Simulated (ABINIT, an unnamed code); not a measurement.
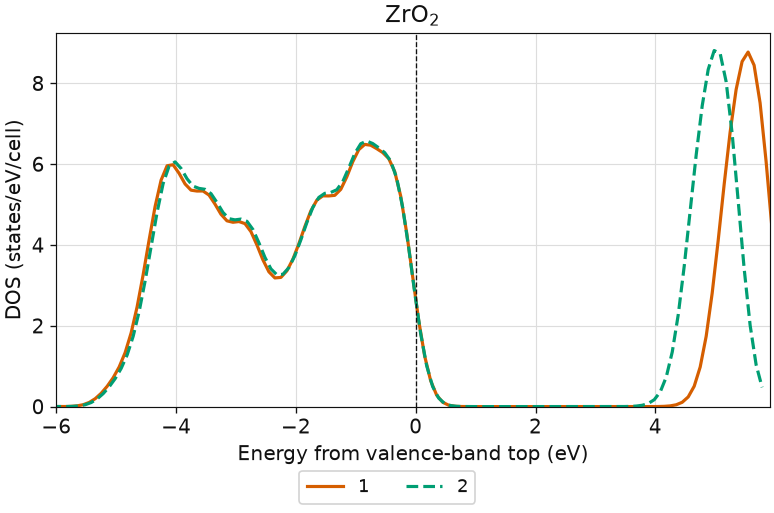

Total densities of states of ZrO₂, space group P4_2/nmc (No. 137), 6 atoms in the cell (a = 3.596 Å, c = 5.177 Å (tetragonal axes)), by two methods on the same cell. The DOS curves are built from the levels of the k mesh with Gaussians 0.55 eV wide, which also blur the band edges; ripples of that width can come from the mesh. Each is counted from its own valence-band top.

> Which curve is which? The methods: PBE (ABINIT), r2SCAN (unnamed code).

1 is r2SCAN (unnamed code); 2 is PBE (ABINIT). r2SCAN (unnamed code) gives a gap of 4.56 eV and PBE (ABINIT) gives a gap of 4.01 eV.

Settings. r2SCAN (unnamed code): unnamed-code PAW, no spin polarisation, no spin-orbit coupling, 7×7×5 k mesh, 500 eV cutoff, Fermi-Dirac smearing of 0.05 eV (unnamed code). PBE (ABINIT): JTH PAW PBE v2.0, no spin polarisation, no spin-orbit coupling, 7×7×5 k mesh, 626 eV cutoff, Fermi-Dirac smearing of 0.05 eV (ABINIT 10.8.3 (patched build)).

Gaps are the smallest over all k points computed. The two runs differ in program as well. The cell is at 1 GPa in r2SCAN (unnamed code) and 5 GPa in PBE (ABINIT). LDA, GGA and most meta-GGA functionals understate gaps. The usual form of ZrO2 is monoclinic. r2SCAN (unnamed code): the PAW data sets were made with another functional.

Wall-clock with 6 atoms in the input: r2SCAN band structure in the unnamed code, 17 s on 2 threads, on Arm Neoverse V2. The hosts were shared with other jobs. The unnamed code was a development build.
